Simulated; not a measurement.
## Single-point calculation, with input and output: ZnSe (part 2 of 2)

ZnSe (slab, 16 atoms in the cell); DFT PBE+D3(BJ), scalar-relativistic, plane waves, PAW, no spin polarisation; cutoff 420 eV, 2×2×1 k-mesh, Gaussian smearing of 0.05 eV. The structure derives from an entry of the Crystallography Open Database. It belongs to a series of runs on one base structure; here: the slab at its places in the relaxed adsorbed structure.

Geometry of the input (Å; fractional positions):
```
7.9973  0.0000  0.0000
-3.9986  6.9259  0.0000
0.0000  0.0000  24.1999
Se 0.5000  0.0000  0.3306
Se 0.5000  0.5000  0.3306
Se 0.0000  0.0000  0.3306
Se 0.0000  0.5000  0.3306
Zn 0.1667  0.8333  0.3643
Zn 0.1667  0.3333  0.3643
Zn 0.6667  0.8333  0.3643
Zn 0.6667  0.3333  0.3643
Se 0.7469  0.7533  0.4741
Se 0.7467  0.2530  0.4736
Se 0.2470  0.7533  0.4729
Se 0.2473  0.2530  0.4727
Zn 0.4163  0.5848  0.4424
Zn 0.4160  0.0845  0.4419
Zn 0.9149  0.5846  0.4427
Zn 0.9152  0.0842  0.4426
```

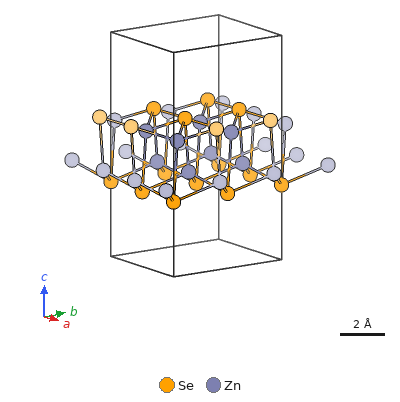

Fig. 1: The structure as given in the input (ball-and-stick view of the cell of the calculation, with the vacuum cut short, seen slightly off an axis; neighbours outside the cell are drawn fainter). An atom can appear more than once, as a periodic image.

### Log, continued
```
--- Forces (eV/Å), atoms counted from 1 ---
  atom   1  Se    -0.12967617     0.08583003     0.25578502
  atom   2  Se    -0.12341894     0.09424749     0.26319919
  atom   3  Se    -0.14217882     0.05976163     0.26314454
  atom   4  Se    -0.13647117     0.06804381     0.25615267
  atom   5  Zn     0.11866954    -0.09848726    -0.26145056
  atom   6  Zn     0.12288420    -0.07851449    -0.25405488
  atom   7  Zn     0.14264589    -0.07218162    -0.27176343
  atom   8  Zn     0.14872104    -0.05584780    -0.27007814
  atom   9  Se    -0.00158023    -0.00162890    -0.01896195
  atom  10  Se     0.00519378    -0.00173663    -0.00178730
  atom  11  Se     0.00385132    -0.00181269     0.02681844
  atom  12  Se    -0.00777701     0.00248656     0.03193078
  atom  13  Zn    -0.00067617     0.00312100    -0.00818322
  atom  14  Zn     0.00759888     0.00077822     0.00253365
  atom  15  Zn    -0.00088320    -0.00428792    -0.00586496
  atom  16  Zn    -0.00691044     0.00023247    -0.00740659
  max |Σ_I F_I| component: 1.33e-5 eV/Å
--- Band table (eV) ---
  k-point 0: bands = ["-49.2639", "-49.2629", "-49.2622", "-49.2616", "-49.2612", "-49.2611", "-49.2605", "-49.2600", "-49.2355", "-49.2320", "-49.2318", "-49.2315", "-49.2049", "-49.2040", "-49.2012", "-49.2010", "-49.2004", "-49.1999", "-49.1998", "-49.1992", "-49.0688", "-49.0646", "-49.0629", "-49.0589", "-49.0565", "-49.0526", "-49.0477", "-49.0471", "-49.0440", "-49.0410", "-49.0343", "-49.0253", "-49.0121", "-49.0113", "-49.0066", "-49.0058", "-49.0001", "-48.9994", "-48.9911", "-48.9906", "-15.4168", "-14.8272", "-14.7261", "-14.6525", "-14.6517", "-14.3866", "-14.3858", "-14.3204", "-9.3026", "-9.3013", "-9.2360", "-9.2347", "-9.1902", "-9.1880", "-9.1703", "-9.1421", "-9.1397", "-9.1298", "-9.1074", "-9.0361", "-9.0343", "-8.9870", "-8.9794", "-8.9785", "-8.9694", "-8.9452", "-8.9448", "-8.9243", "-8.8694", "-8.8550", "-8.8454", "-8.8402", "-8.8393", "-8.8004", "-8.7999", "-8.7296", "-8.7257", "-8.7252", "-8.7023", "-8.6779", "-8.6664", "-8.6657", "-8.6629", "-8.6010", "-8.6005", "-8.5901", "-8.5859", "-8.5038", "-7.8969", "-7.2905", "-7.2899", "-7.0893", "-7.0882", "-6.7558", "-6.3822", "-4.7569", "-4.4837", "-4.2435", "-4.2405", "-4.0464", "-4.0447", "-3.7834", "-3.7799", "-3.6766", "-3.6755", "-3.4047", "-3.1680", "-3.0928", "-2.8556", "-2.7936", "-2.5938", "-2.4192", "-0.7263", "-0.7218", "-0.0953", "0.1525", "0.1540", "0.2698", "0.2728", "0.5475", "1.4893", "2.3913", "2.3958", "2.5678", "2.5951", "2.5984", "2.7147", "2.9737", "3.1108", "3.5041", "3.9735", "4.1029", "4.4302", "4.5501", "4.5766"]
  k-point 1: bands = ["-49.2639", "-49.2629", "-49.2622", "-49.2616", "-49.2612", "-49.2611", "-49.2605", "-49.2600", "-49.2355", "-49.2320", "-49.2318", "-49.2315", "-49.2049", "-49.2040", "-49.2012", "-49.2010", "-49.2004", "-49.1999", "-49.1998", "-49.1992", "-49.0688", "-49.0646", "-49.0629", "-49.0589", "-49.0565", "-49.0526", "-49.0477", "-49.0471", "-49.0440", "-49.0410", "-49.0343", "-49.0253", "-49.0121", "-49.0113", "-49.0066", "-49.0058", "-49.0001", "-48.9994", "-48.9911", "-48.9906", "-15.0795", "-15.0752", "-14.7038", "-14.7014", "-14.6077", "-14.6011", "-14.3532", "-14.3458", "-9.2673", "-9.2668", "-9.2092", "-9.2069", "-9.1996", "-9.1969", "-9.1608", "-9.1591", "-9.1251", "-9.1237", "-9.0929", "-9.0904", "-9.0876", "-9.0861", "-9.0533", "-9.0516", "-9.0130", "-9.0108", "-8.9158", "-8.9143", "-8.9116", "-8.9096", "-8.8248", "-8.8227", "-8.7918", "-8.7901", "-8.7292", "-8.7268", "-8.7128", "-8.7110", "-8.6876", "-8.6865", "-8.6702", "-8.6676", "-8.6559", "-8.6548", "-8.6431", "-8.6412", "-8.5705", "-8.5699", "-7.2779", "-7.2714", "-6.4808", "-6.4748", "-6.4684", "-6.4601", "-5.6069", "-5.6012", "-5.0597", "-5.0507", "-4.8536", "-4.8514", "-4.3446", "-4.3406", "-4.1656", "-4.1625", "-3.5662", "-3.5648", "-3.3405", "-3.3362", "-3.0606", "-3.0501", "-2.9719", "-2.9663", "0.0913", "0.1054", "0.3386", "0.3426", "0.8107", "0.8177", "1.6838", "1.6917", "2.7568", "2.7735", "3.0019", "3.0150", "3.5252", "3.5347", "3.6051", "3.6113", "3.6459", "3.6523", "3.7931", "3.7935", "4.3197", "4.3216", "4.3238"]
  k-point 2: bands = ["-49.2639", "-49.2628", "-49.2622", "-49.2616", "-49.2612", "-49.2611", "-49.2605", "-49.2600", "-49.2355", "-49.2320", "-49.2318", "-49.2315", "-49.2049", "-49.2040", "-49.2012", "-49.2010", "-49.2004", "-49.1999", "-49.1998", "-49.1992", "-49.0688", "-49.0646", "-49.0629", "-49.0589", "-49.0565", "-49.0526", "-49.0477", "-49.0471", "-49.0440", "-49.0410", "-49.0343", "-49.0253", "-49.0121", "-49.0113", "-49.0066", "-49.0058", "-49.0001", "-48.9994", "-48.9911", "-48.9906", "-15.0840", "-15.0707", "-14.7081", "-14.6973", "-14.6107", "-14.5980", "-14.3565", "-14.3427", "-9.2680", "-9.2658", "-9.2096", "-9.2056", "-9.2031", "-9.1950", "-9.1615", "-9.1578", "-9.1256", "-9.1236", "-9.0938", "-9.0905", "-9.0874", "-9.0850", "-9.0536", "-9.0511", "-9.0145", "-9.0094", "-8.9165", "-8.9130", "-8.9126", "-8.9092", "-8.8260", "-8.8214", "-8.7928", "-8.7891", "-8.7308", "-8.7247", "-8.7141", "-8.7099", "-8.6882", "-8.6857", "-8.6722", "-8.6662", "-8.6567", "-8.6537", "-8.6446", "-8.6402", "-8.5708", "-8.5695", "-7.2833", "-7.2660", "-6.4819", "-6.4775", "-6.4721", "-6.4530", "-5.6094", "-5.5982", "-5.0658", "-5.0445", "-4.8546", "-4.8504", "-4.3487", "-4.3362", "-4.1684", "-4.1598", "-3.5697", "-3.5614", "-3.3426", "-3.3341", "-3.0674", "-3.0410", "-2.9779", "-2.9626", "0.0784", "0.1196", "0.3345", "0.3453", "0.8065", "0.8217", "1.6762", "1.6990", "2.7439", "2.7867", "2.9900", "3.0270", "3.5202", "3.5386", "3.6020", "3.6153", "3.6405", "3.6574", "3.7919", "3.7948", "4.3174", "4.3192", "4.3225"]
  k-point 3: bands = ["-49.2639", "-49.2628", "-49.2622", "-49.2616", "-49.2612", "-49.2611", "-49.2605", "-49.2600", "-49.2355", "-49.2320", "-49.2318", "-49.2315", "-49.2049", "-49.2040", "-49.2012", "-49.2010", "-49.2004", "-49.1999", "-49.1998", "-49.1992", "-49.0688", "-49.0646", "-49.0629", "-49.0589", "-49.0565", "-49.0526", "-49.0477", "-49.0471", "-49.0440", "-49.0410", "-49.0343", "-49.0253", "-49.0121", "-49.0113", "-49.0066", "-49.0058", "-49.0001", "-48.9994", "-48.9911", "-48.9906", "-15.0978", "-15.0960", "-14.6694", "-14.6684", "-14.5907", "-14.5895", "-14.3778", "-14.3772", "-9.2923", "-9.2903", "-9.2553", "-9.2533", "-9.1840", "-9.1828", "-9.1649", "-9.1628", "-9.1201", "-9.1181", "-9.0687", "-9.0663", "-9.0602", "-9.0594", "-9.0190", "-9.0185", "-9.0032", "-9.0028", "-8.9235", "-8.9233", "-8.9105", "-8.9100", "-8.8897", "-8.8895", "-8.8267", "-8.8263", "-8.7666", "-8.7662", "-8.7088", "-8.7085", "-8.7015", "-8.7012", "-8.6720", "-8.6720", "-8.6406", "-8.6401", "-8.5896", "-8.5894", "-8.4927", "-8.4924", "-7.0049", "-7.0035", "-6.7387", "-6.7326", "-6.7162", "-6.7126", "-5.2858", "-5.2821", "-4.9671", "-4.9608", "-4.8174", "-4.8151", "-4.7845", "-4.7840", "-3.8678", "-3.8646", "-3.7501", "-3.7495", "-3.3790", "-3.3766", "-2.9711", "-2.9664", "-2.9600", "-2.9568", "0.4638", "0.4701", "0.7381", "0.7425", "0.9500", "0.9517", "1.1999", "1.2023", "1.7397", "1.7443", "3.2831", "3.2846", "3.4349", "3.4385", "3.6324", "3.6336", "3.8142", "3.8200", "3.8706", "3.8773", "4.2872", "4.2891", "4.2955"]
```

### Results in brief

```csv
quantity,value
outcome,converged
electrons treated,224
free energy,−70316.3227 eV
"vacuum level above the Fermi level, top face",4.86 eV
"vacuum level above the Fermi level, bottom face",5.07 eV
Fermi energy,−1.573 eV
gap on the k-point mesh,1.69 eV
vacuum level above the Fermi level (upper face),4.86 eV
largest force (length of the vector),0.315 eV/Å
hardware,"4 threads of Intel Xeon (Granite Rapids), 64 GiB of memory available, shared host"
wall time,12 s (CPU time 40 s)
peak memory,3.4 GiB
```
